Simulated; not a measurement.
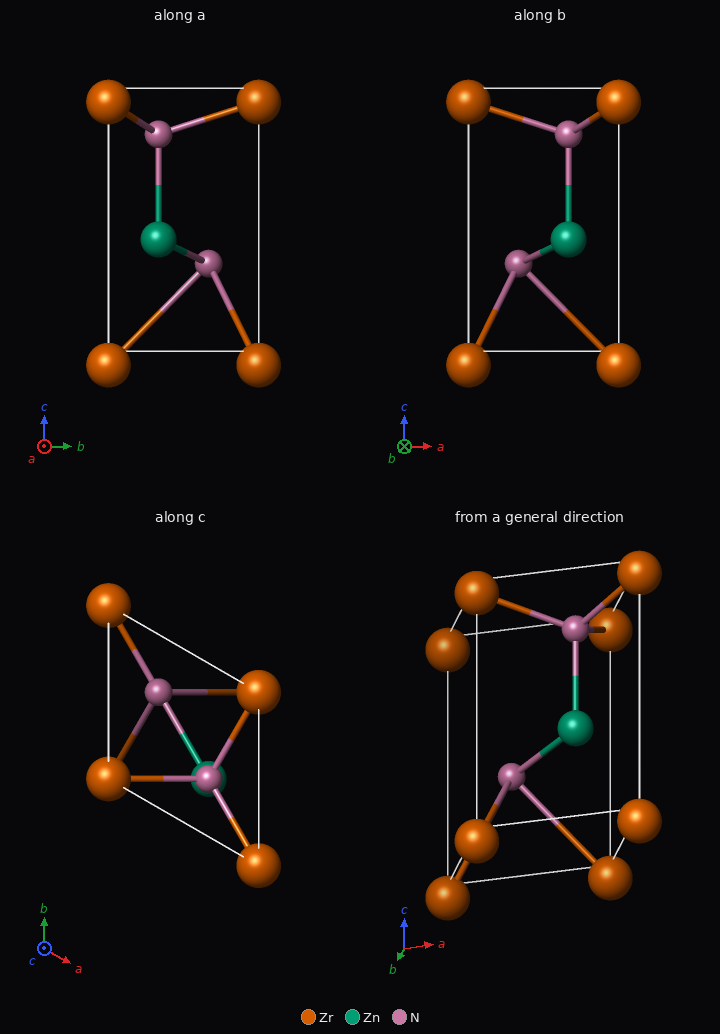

The crystal in a ball-and-stick representation, seen along the a axis, along the b axis, along the c axis and from a general direction. The edges of the conventional unit cell are marked.

Lattice: a = 3.41 Å, b = 3.41 Å, c = 5.17 Å, α = 90.00°, β = 90.00°, γ = 120.00°.

**Count the atoms and give the formula.**

ZrZnN$_{2}$. The cell holds 1 Zr, 1 Zn, 2 N, counting shared atoms by their share.

**State the space group and its number.**

P3m1 (No. 156), with Zr on 1a, Zn on 1c, N on 1b and N on 1c.

**Is the bonded network molecular, chain-like, layered or three-dimensional?**

The bonds build a three-dimensional framework.

The cell started as a structure listed in the Materials Project. The cell was then strained or its atoms displaced on purpose. It was the input of a calculation with the program.

At this level of theory the cell isn't at rest (force components up to 2.8 eV/Å), so its distances can differ from those at equilibrium, the more so the softer the solid.

Time and hardware: the PBE single point behind this (4 atoms in its input) took 21 s on one thread (processor not recorded). Command: `dft run input.yaml --threads 1 --pin off --max-ram 1331MiB --backend cpu --events-out ev --progress --plain --runs-dir out`. The program was a development build.
